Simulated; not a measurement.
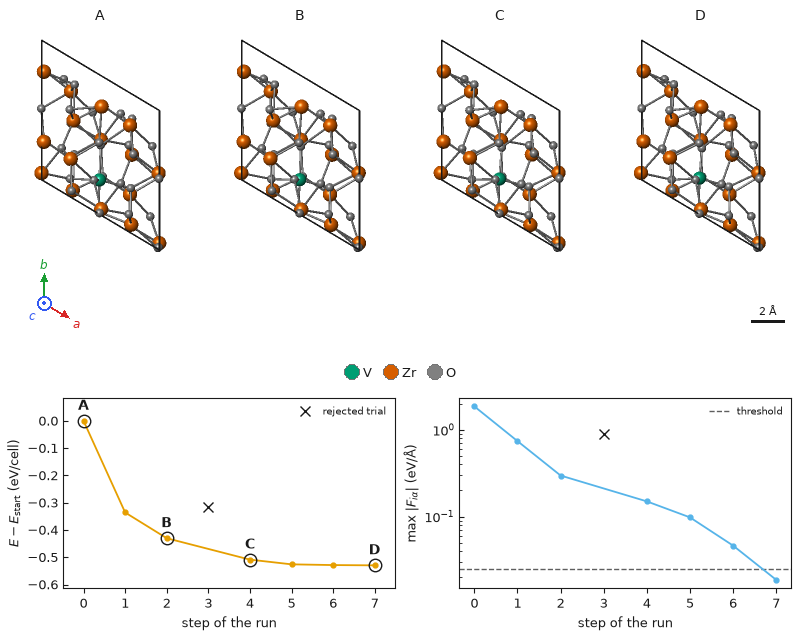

Frames of a relaxation of a defect cell of composition Zr15VO32 (cell charge +1), marked on the history of the run. Style: ball-and-stick. Shown: the cell of the calculation (origin shifted), along the c axis.

Case: V on a Zr site (a), charge +1, atoms relaxed at the host's cell.

These are results of DFT PBE, scalar-relativistic, plane waves, PAW, not measurements. Set-up: plane-wave cutoff 420 eV; k-point mesh 2 × 2 × 2; occupations gaussian; smearing width 0.01 eV; mesh shifted by (0.5, 0.5, 0.5); collinear spin; atoms relaxed in a fixed cell; force threshold 0.025 eV/Å; at most 45 steps.

What happens along the run?

An O atom moves most: 0.20 Å along [2 −3 −1]. By element the largest moves are O 0.20 Å, V 0.11 Å, Zr 0.10 Å. The cell doesn't change. Near-neighbour distances that change, for instance: O–V 2.167 → 1.887 Å, O–Zr 2.380 → 2.658 Å, O–Zr 2.424 → 2.594 Å, O–V 1.959 → 1.819 Å. Bond angles that change, for instance: O–V–O 86.0° → 93.2°, Zr–O–Zr 110.1° → 117.0°, Zr–O–Zr 107.2° → 113.6°. Over 6 accepted moves (7 points after the start) the energy falls by 0.530 eV per cell of the calculation. The largest force component goes from 1.9 to 0.019 eV/Å. The line search rejected the trial step at point 3 of the run, counted from 0. The program noted that the starting moments weren't kept. From step 0 to 2: O atoms move most (0.10 Å), energy −0.430 eV per cell of the calculation. From step 2 to 4: an O atom moves most (0.10 Å), energy −78.5 meV per cell of the calculation. From step 4 to 7: the V atom moves most (0.05 Å), energy −21.0 meV per cell of the calculation.

| step | E − E(0), meV/atom | largest force component, eV/Å | note |
| --- | --- | --- | --- |
| 0 | 0.00 | 1.8610 |  |
| 1 | -7.00 | 0.7410 |  |
| 2 | -8.96 | 0.2972 |  |
| 3 | -6.54 | 0.9010 | rejected |
| 4 | -10.60 | 0.1497 |  |
| 5 | -10.96 | 0.0979 |  |
| 6 | -11.01 | 0.0463 |  |
| 7 | -11.04 | 0.0187 |  |

Limits of the set-up: the cell is charged, on a uniform background, and energies carry no finite-size correction.

The PBE relaxation behind this (48 atoms in its input) took 2.7 min (wall time) on 4 threads of AMD EPYC 9R45 (Zen 5), with a peak memory of 3.1 GiB. Launch command: `dft run input.yaml --threads 4 --pin off --max-ram 10240MiB --backend cpu --events-out ev --progress --plain --runs-dir out`. The machine was shared with other jobs. The program was a development build.
